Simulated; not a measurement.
Y2CI2

Input file:

```
crystal:
  lattice:
    - [3.8781929713, 0.0, 0.0]
    - [-1.9390964857, 3.358613634, 0.0]
    - [0.0, 0.0, 11.06945342]
  atoms:
    - { symbol: "Y", position: [0.33333333, 0.66666667, 0.1182833] }
    - { symbol: "Y", position: [0.66666667, 0.33333333, 0.8817167] }
    - { symbol: C, position: [0.0, 0.0, 0.0] }
    - { symbol: I, position: [0.33333333, 0.66666667, 0.68699021] }
    - { symbol: I, position: [0.66666667, 0.33333333, 0.31300979] }
basis:
  ecutwfc: 420
kpoints:
  mp_grid: { grid: [12, 12, 4] }
hamiltonian:
  xc: pbe
  dispersion: d3bj
scf:
  occupations: { method: gaussian, width: 0.02 }
output:
  forces: true
  stress: true
  eigenvalues: true
  write_density: true
  write_potential: true
  elf: true
  volumetric_format: npy
relax:
  adjacent_minimum: "off"
  f_tol: 0.005
  max_steps: 80
  cell: { stress_tol: 0.05 }
```

Run with:

```sh
dft run input.yaml --threads 1 --pin off --max-ram 3072MiB --backend cpu --events-out ev --progress --plain --runs-dir out
```

Below, planes, directions and counts refer to the conventional cell (a = 3.83 Å, b = 3.83 Å, c = 10.39 Å, α = 90.00°, β = 90.00°, γ = 120.00°).

The fields are those of the relaxed geometry.

Space group P-3m1; a structure from a database of computed crystals, not necessarily the ambient phase.

Computed with an electronic-structure code, DFT PBE+D3(BJ), scalar-relativistic, plane waves, PAW.

Core electrons are frozen (PAW), and the valence fields are smoothed inside the atomic spheres.

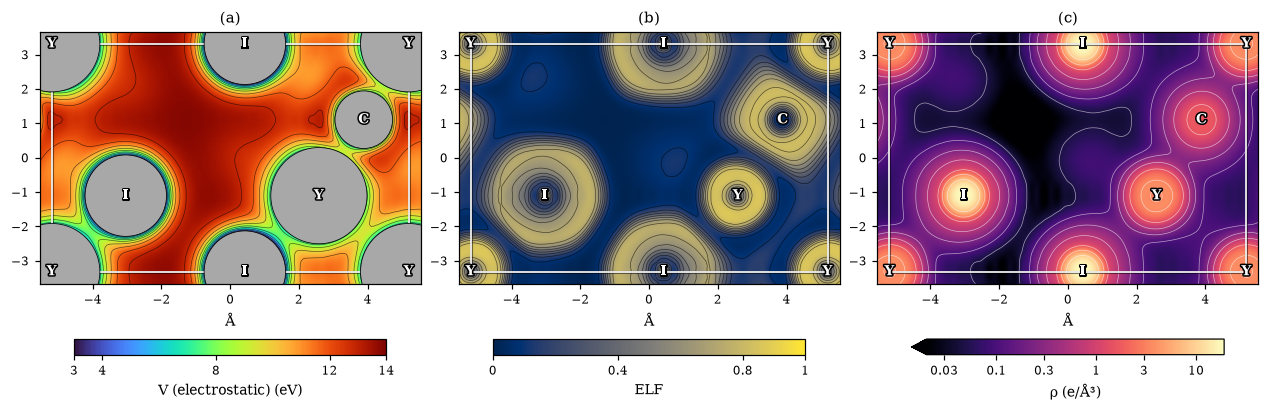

Figure 1. (a) electrostatic potential energy of an electron; (b) electron localisation function; (c) valence charge density (pseudo) on the (110) plane of the conventional cell. Grey discs cover the atomic cores in the potential map.

Interpret the plot.

Answer.
- The plane passes through Y, C and I nuclei.
- Y–C (2.57 Å): ρ at the midpoint is about 0.3 e/Å³; the ELF peaks at about 0.80 in the valence shell of C, 0.7 Å from its nucleus, and is about 0.20 at the midpoint; no shared electron pair shows on this line.
- Y–I (3.09 Å): ρ at the midpoint is about 0.23 e/Å³, with its minimum of 0.21 e/Å³ about 1.4 Å from Y; the ELF peaks at about 0.75 in the valence shell of I, 1.2 Å from its nucleus, and drops to about 0.15 between the two atoms: a largely ionic contact.
- Between the atoms the lowest density in this plane is 0.006 e/Å³.
- The features right at Y lie inside the PAW spheres, where the map follows smoothed inner orbitals and isn't to be read closely.
- Outside the cores the potential energy rises away from the atoms and is highest about 2.8 Å from the nearest atoms; its zero is arbitrary.

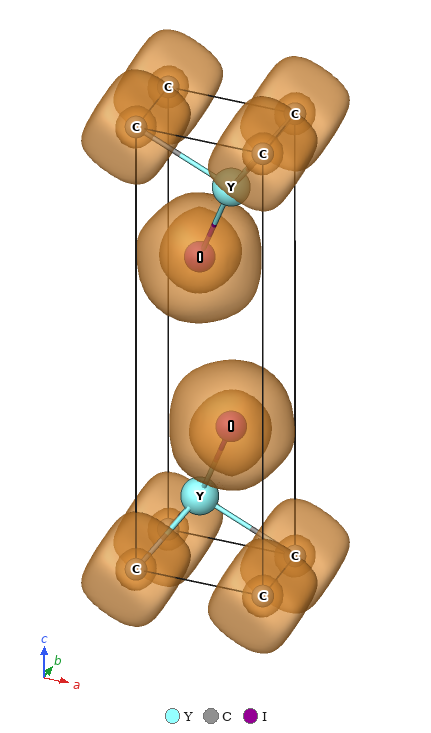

Figure 2. Isosurface of the electron localisation function at 0.65 (orange), seen slightly off an axis. Core shells and regions of very low density are left out. Sticks mark near contacts.

Identify the bonds, lone pairs and shells in this picture.

Answer. At this value the surface marks out one region wrapped around C (its valence shell) and two regions wrapped around I (the valence shell of each), counted in one cell of 5 atoms. Any copies at cell faces, edges or corners count once.

Does the calculation make it a metal, or give it a gap?

Answer. It is gapped, with a Kohn–Sham gap of 0.39 eV on the k-point mesh (the band edges may lie off the mesh, which would make the gap smaller).

A run of the PBE+D3(BJ) cell relaxation behind this (5 atoms in its input) took 2.5 min of wall time on one thread of Arm Neoverse V2, with a peak memory of 0.58 GiB. The host was shared with other jobs. The program was a development build.
